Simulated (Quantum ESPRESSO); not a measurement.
## A series of single points on LaMg3

System: LaMg3 (Fm-3m, 4 atoms in the cell).
Method: Kohn-Sham DFT of a periodic cell, PBE, SSSP 1.3 efficiency PBE, no spin polarisation (Quantum ESPRESSO 7.5).

The 7 runs differ only in the geometry, by an even scaling of the cell at fixed fractional positions. The structure derives from an entry of the Crystallography Open Database.

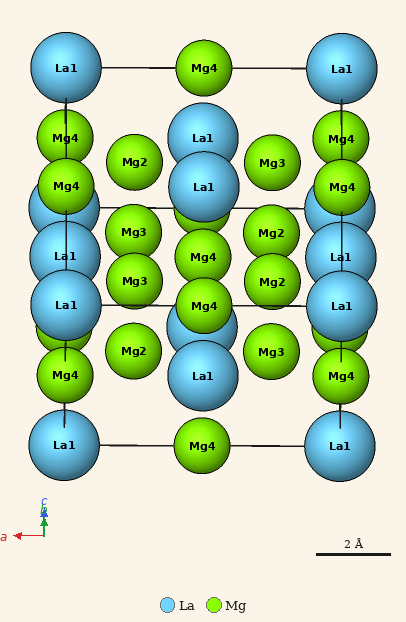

Figure 1. The structure of run 4 (spheres-only view of the cell 4 times as large as that of the calculation, set on its symmetry axes, seen at an oblique angle; atoms are numbered from 1 in the order of the input).

**Input of run 4**
```
&CONTROL
  calculation = 'scf'
  prefix = 'pwscf'
  outdir = './tmp'
  pseudo_dir = './pseudo'
  tprnfor = .true.
  tstress = .true.
  disk_io = 'low'
/
&SYSTEM
  ibrav = 0
  nat = 4
  ntyp = 2
  ecutwfc = 55
  ecutrho = 440
  nbnd = 15
  occupations = 'smearing'
  smearing = 'fd'
  degauss = 0.00367493
/
&ELECTRONS
  conv_thr = 8d-10
  electron_maxstep = 120
  mixing_beta = 0.5
/
ATOMIC_SPECIES
La   138.9055 La.paw.z_11.atompaw.wentzcovitch.v1.2.upf
Mg    24.3050 Mg.pbe-n-kjpaw_psl.0.3.0.UPF
CELL_PARAMETERS angstrom
   0.0000000000    3.7465000000    3.7465000000
   3.7465000000    0.0000000000    3.7465000000
   3.7465000000    3.7465000000    0.0000000000
ATOMIC_POSITIONS crystal
La     0.0000000000    0.0000000000    0.0000000000
Mg     0.7500000000    0.7500000000    0.7500000000
Mg     0.2500000000    0.2500000000    0.2500000000
Mg     0.5000000000    0.5000000000    0.5000000000
K_POINTS automatic
6 6 6 0 0 0
```

**File pp_density.in of run 4**
```
&INPUTPP
  prefix = 'pwscf'
  outdir = './tmp'
  filplot = 'density.dat'
  plot_num = 0
/
&PLOT
  nfile = 1
  filepp(1) = 'density.dat'
  iflag = 3
  output_format = 6
  fileout = 'density.cube'
/
```

**File pp_potential.in of run 4**
```
&INPUTPP
  prefix = 'pwscf'
  outdir = './tmp'
  filplot = 'potential.dat'
  plot_num = 11
/
&PLOT
  nfile = 1
  filepp(1) = 'potential.dat'
  iflag = 3
  output_format = 6
  fileout = 'potential.cube'
/
```

Command:
```bash
OMP_NUM_THREADS=1 pw.x -in pw.in > pw.out
OMP_NUM_THREADS=1 pp.x -in pp_density.in > pp_density.out
OMP_NUM_THREADS=1 pp.x -in pp_potential.in > pp_potential.out
```

Lattice vectors (Å) and fractional positions of run 4:
```
   0.000000    3.746500    3.746500
   3.746500    0.000000    3.746500
   3.746500    3.746500    0.000000
La  0.000000  0.000000  0.000000
Mg  0.750000  0.750000  0.750000
Mg  0.250000  0.250000  0.250000
Mg  0.500000  0.500000  0.500000
```

Run 6 has the same physical settings and fractional positions; its lattice vectors (Å) are:
```
   0.000000    3.795802    3.795802
   3.795802    0.000000    3.795802
   3.795802    3.795802    0.000000
```

**Results, with one run withheld**

```csv
run,volume per atom (Å³),"free energy per atom, from the lowest run given (meV)",pressure (GPa)
1,24.716,13.79,2.80
2,25.242,6.23,1.82
3,25.768,1.73,0.93
4,26.293,0.00,0.13
5,26.819,0.79,−0.60
6,27.345,?,?
7,27.871,9.03,−1.87
```

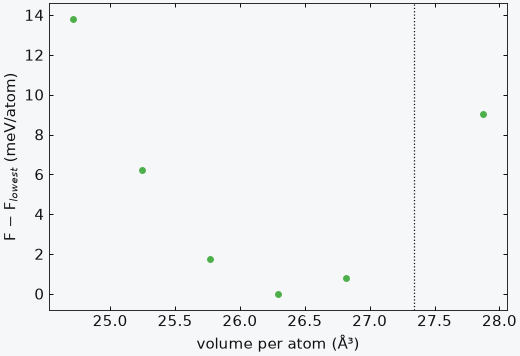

Figure 2. Free energy per atom of the runs given; the dotted line marks run 6.

Fit the runs given and predict run 6.

A cubic polynomial in V^(−2/3) (the Birch–Murnaghan form), fitted to the 6 runs given, misses them by under 0.01 meV per atom. With x = V^(−2/3) − 0.11370 Å⁻², it reads F = 0.37694 + 952.96 x + 5.4956e+05 x² − 4.7551e+05 x³ (meV per atom). At run 6 it gives 3.87 meV per atom, and the run itself gives 3.87. The slope of the fit gives a pressure −dF/dV of −1.27 GPa there, and the run prints −1.27 GPa. The fit has its minimum at 26.384 Å³ per atom, where V d²F/dV² gives 37.9 GPa: the bulk modulus at this level, since symmetry fixes the shape and the positions.

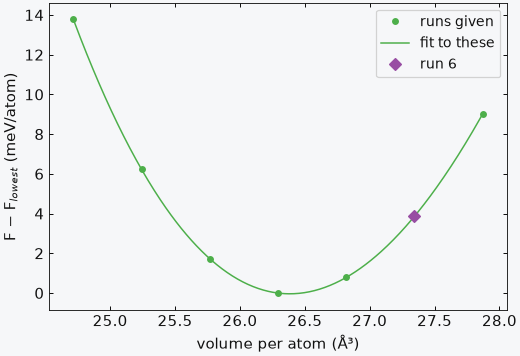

Figure 3. The fit and the withheld run.

**Some lines of the output (run 6)**
```
[...]
     total energy              =    -559.12120703 Ry
     total energy              =    -559.12130702 Ry
     total energy              =    -559.12130670 Ry
     total energy              =    -559.12131122 Ry
     total energy              =    -559.12131231 Ry
     total energy              =    -559.12131191 Ry
     total energy              =    -559.12131159 Ry
     total energy              =    -559.12131168 Ry
     total energy              =    -559.12131199 Ry
     the Fermi energy is     5.8773 ev
!    total energy              =    -559.12131202 Ry
     The total energy is F=E-TS. E is the sum of the following terms:
     Computing stress (Cartesian axis) and pressure
          total   stress  (Ry/bohr**3)                   (kbar)     P=      -12.66
```

Notes on the run: negative rho.

Time and hardware: 7 timed runs behind this (PBE single point; inputs of 4 atoms) took 99 s to 2.9 min of wall time each (median 2.5 min), on one thread of AMD EPYC 7R43 (Zen 3). The hosts were shared with other jobs.
